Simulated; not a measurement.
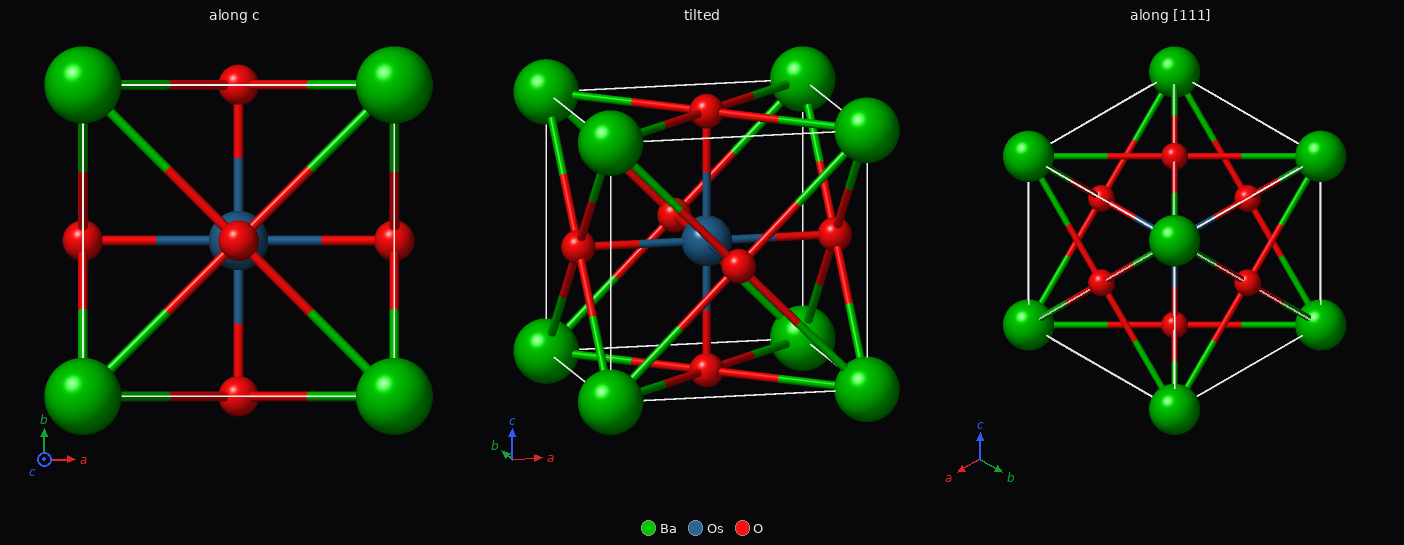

View along the c axis, slightly off an axis and along [111], drawn as a ball-and-stick model. The parallelepiped is the conventional unit cell.

### Work out the formula from the picture.

BaOsO3. The cell holds 1 Ba, 1 Os, 3 O, counting shared atoms by their share.

### What are the neighbours of Os?

Six O in an octahedral arrangement.

### What extended units do the bonds make?

The bonds build a three-dimensional framework.

The model was built from a structure listed in the Materials Project. Earlier steps of the study, as a rule a relaxation of our own, may have changed the cell and positions, so they can lie some per cent off the listed ones. The program was used for an electronic-structure calculation on it.

At this level of theory the run's own cell isn't at rest (stretched, at -7 GPa), so its distances can differ from those at equilibrium, the more so the softer the solid.

Run time: the r2SCAN single point behind this (5 atoms in its input) needed 13 s of wall time on one thread of Intel Xeon at 2.6 GHz (Ice Lake), with a peak memory of 0.55 GiB. The host was shared, so the time is rough. The program was a development build.
